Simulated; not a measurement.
# SiO2: what the fields show

Input

```
crystal:
  lattice:
    - [5.3653067849, 0.0, 0.0]
    - [0.0, 7.7869152247, 0.0]
    - [0.0, 0.0, 8.2253673116]
  atoms:
    - { symbol: Si, position: [0.25, 0.2027212943, 0.1085666363] }
    - { symbol: Si, position: [0.75, 0.7972787057, 0.8914333637] }
    - { symbol: Si, position: [0.75, 0.2027212943, 0.8914333637] }
    - { symbol: Si, position: [0.25, 0.7972787057, 0.1085666363] }
    - { symbol: Si, position: [0.25, 0.5, 0.3845214361] }
    - { symbol: Si, position: [0.75, 0.5, 0.6154785639] }
    - { symbol: O, position: [0.0, 0.2410863539, 0.0] }
    - { symbol: O, position: [0.5, 0.7589136461, 0.0] }
    - { symbol: O, position: [0.0, 0.7589136461, 0.0] }
    - { symbol: O, position: [0.5, 0.2410863539, 0.0] }
    - { symbol: O, position: [0.25, 0.0, 0.1646085491] }
    - { symbol: O, position: [0.75, 0.0, 0.8353914509] }
    - { symbol: O, position: [0.25, 0.3280929001, 0.2683193299] }
    - { symbol: O, position: [0.75, 0.6719070999, 0.7316806701] }
    - { symbol: O, position: [0.75, 0.3280929001, 0.7316806701] }
    - { symbol: O, position: [0.25, 0.6719070999, 0.2683193299] }
    - { symbol: O, position: [0.5, 0.5, 0.5] }
    - { symbol: O, position: [0.0, 0.5, 0.5] }
basis:
  ecutwfc: 420
kpoints:
  mp_grid: { grid: [4, 4, 4] }
hamiltonian:
  xc: lda
scf:
  occupations: { method: gaussian, width: 0.02 }
output:
  forces: true
  stress: true
  eigenvalues: true
  write_density: true
  write_potential: true
  elf: true
  volumetric_format: npy
relax:
  adjacent_minimum: "off"
  f_tol: 0.01
  max_steps: 30
  cell: { stress_tol: 0.1, fix: [volume] }
```

Run with:

```sh
dft run input.yaml --threads 4 --pin off --max-ram 10240MiB --backend cpu --events-out ev --progress --plain --runs-dir out
```

Below, planes, directions and counts refer to the conventional cell (a = 5.36 Å, b = 7.82 Å, c = 8.19 Å, α = 90.00°, β = 90.00°, γ = 90.00°).

The fields are those of the run's last geometry, not of the input's.

Space group Pmma; a structure from a database of computed crystals, not necessarily the ambient phase; changed on purpose from its base cell (volume × 1.10, shape and atoms relaxed); computed pressure about −9 GPa in this cell.

These are results of DFT LDA, scalar-relativistic, plane waves, PAW, not measurements.

In a PAW calculation such maps are meaningful between the atoms, not at the nuclei.

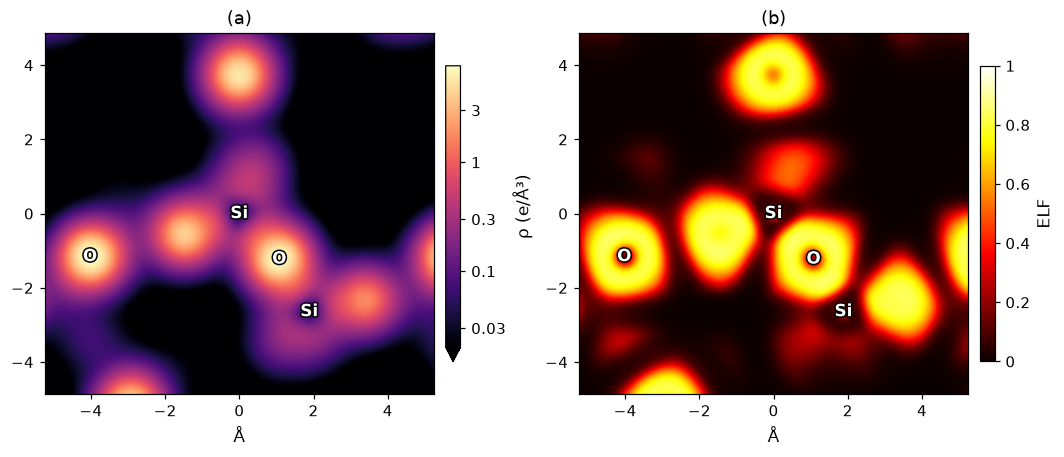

Figure 1. (a) valence charge density (pseudo); (b) electron localisation function on the (111) plane of the conventional cell.

Question: What do the fields say about this system?

Answer:
- The plane passes through Si and O nuclei.
- Atoms just off the plane (O, 0.3 Å away) can leave unmarked features too.
- Si–O (1.64 Å): ρ is about 1.2 e/Å³ halfway; the ELF peaks at about 0.85 between the atoms: a polar covalent bond.
- The density dies away to nearly zero in the voids.
- The ELF also peaks beside O, away from the bonds: lone-pair regions.

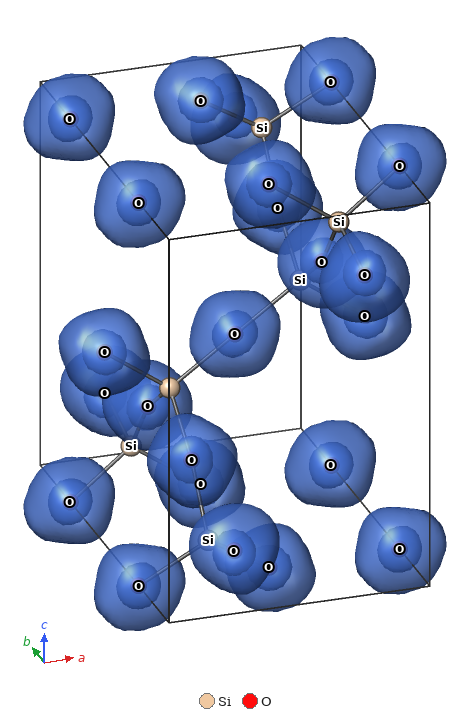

Figure 2. Isosurface of the ELF at 0.75 (blue), seen at an oblique angle. Core shells and regions of very low density are left out. Sticks mark near contacts.

Question: Where are the electrons localised?

Answer: The surface consists of twelve regions on O in which the atom's valence shell and bonds are merged, counted in one cell of 18 atoms. Any copies at cell faces, edges or corners count once.


Si–O (1.63 Å): the ELF peaks at about 0.85 between the atoms, as expected for a polar covalent bond.

Question: Metal or insulator at this level of theory?

Answer: It is gapped, with a Kohn–Sham gap of 5.2 eV at the computed k-points, an upper bound to the gap of this method.

Cost: the LDA fixed-volume relaxation behind this (18 atoms in its input) took 2.1 min (wall time) on 4 threads of Intel Xeon at 2.5 GHz (Skylake/Cascade Lake), with a peak memory of 1.1 GiB. The host was shared, and the program was a development build.
